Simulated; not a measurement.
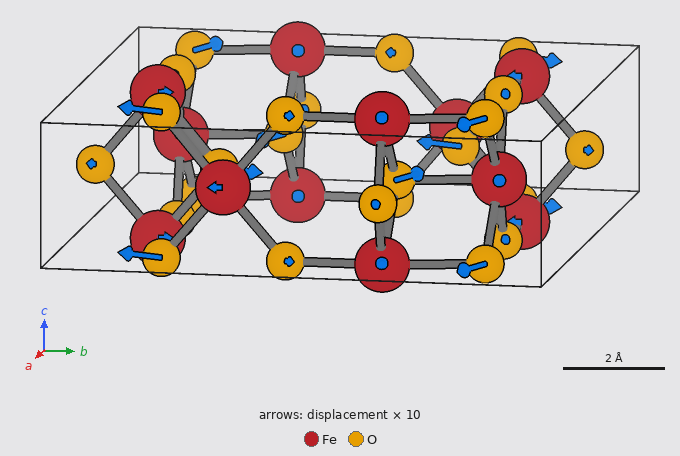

A relaxation of crystalline FeO2 (built on the database_87 type) (coarse preliminary run). The starting structure is drawn; blue arrows show the displacements (the part carried along by the change of the cell is left out), 10 times their true length.

Style: ball-and-stick. Shown: the conventional cell (2 times the calculation's cell), slightly off an axis. Lengths and directions refer to the drawn axes.

Case: structure listed in a database for this formula (I4/m, No. 87).

These are results of an electronic-structure code, DFT PBE, scalar-relativistic, plane waves, PAW, not measurements.

Input
```yaml
crystal:
  lattice:
    - [-5.095644, 5.095644, 1.482564]
    - [5.095644, -5.095644, 1.482564]
    - [5.095644, 5.095644, -1.482564]
  atoms:
    - { symbol: Fe, position: [0.350191, 0.834621, 0.184812], spin: 1.83 }
    - { symbol: Fe, position: [0.834621, 0.649809, 0.48443], spin: 1.83 }
    - { symbol: Fe, position: [0.165379, 0.350191, 0.51557], spin: 1.83 }
    - { symbol: Fe, position: [0.649809, 0.165379, 0.815188], spin: 1.83 }
    - { symbol: O, position: [0.1650845, 0.5434545, 0.708539], spin: 0.18 }
    - { symbol: O, position: [0.5434545, 0.8349155, 0.37837], spin: 0.18 }
    - { symbol: O, position: [0.4565455, 0.1650845, 0.62163], spin: 0.18 }
    - { symbol: O, position: [0.8349155, 0.4565455, 0.291461], spin: 0.18 }
    - { symbol: O, position: [0.8468, 0.210886, 0.057686] }
    - { symbol: O, position: [0.210886, 0.1532, 0.364086] }
    - { symbol: O, position: [0.1532, 0.789114, 0.942314] }
    - { symbol: O, position: [0.789114, 0.8468, 0.635914] }
basis:
  ecutwfc: 420
kpoints:
  mp_grid: { grid: [6, 6, 6] }
hamiltonian:
  xc: pbe
scf:
  occupations: { method: gaussian, width: 0.1 }
  lower_state_search: "off"
output:
  forces: true
  stress: true
  eigenvalues: true
  populations: true
magnetization:
  spin_polarized: true
relax:
  adjacent_minimum: "off"
  f_tol: 0.04
  max_steps: 70
  cell: { stress_tol: 0.4 }
```

Command:
```bash
dft run input.yaml --threads 4 --pin off --max-ram 10240MiB --backend cpu --events-out ev --progress --plain --runs-dir out
```

Which element moves most?

Oxygen: up to 0.11 Å, against 0.03 Å for iron.

What happened in the run?

Over 6 accepted moves (8 points after the start) the energy falls by 133 meV per atom. Largest force component: 1.1 eV/Å at the start, 0.012 eV/Å at the end. Pressure: −19.22 GPa at the start and 0.00 GPa at the end. The SCF was repeated twice at an unchanged geometry on a basis and grid sized afresh for the cell, which shifted the energy by 4.0 meV per atom at most. The largest moves relative to the cell, 0.11 Å, are those of O9, O10, O11 and O12. O9 goes along [−2 1 0]. By element the largest moves are O 0.11 Å, Fe 0.03 Å. The drawn cell changes as follows: a = b 10.191 → 9.729 Å (−4.5 %), c 2.965 → 2.777 Å (−6.3 %); the volume changes by −14.6 %. Some distances before and after: Fe1–O11 2.060 → 1.911 Å, Fe1–O6 1.970 → 1.851 Å, Fe1–O8 1.941 → 1.868 Å, Fe1–O9 1.947 → 1.883 Å. Bond angles that change, for instance: O7–Fe4–O9 167.1° → 171.9°, Fe2–O10–Fe2 99.2° → 95.0°, O11–Fe4–O11 99.2° → 95.0°. The space group stays I4/m (No. 87). The run took 2.9 min on 4 threads of Arm Neoverse V2, with other jobs on the host, peak memory 0.94 GiB.
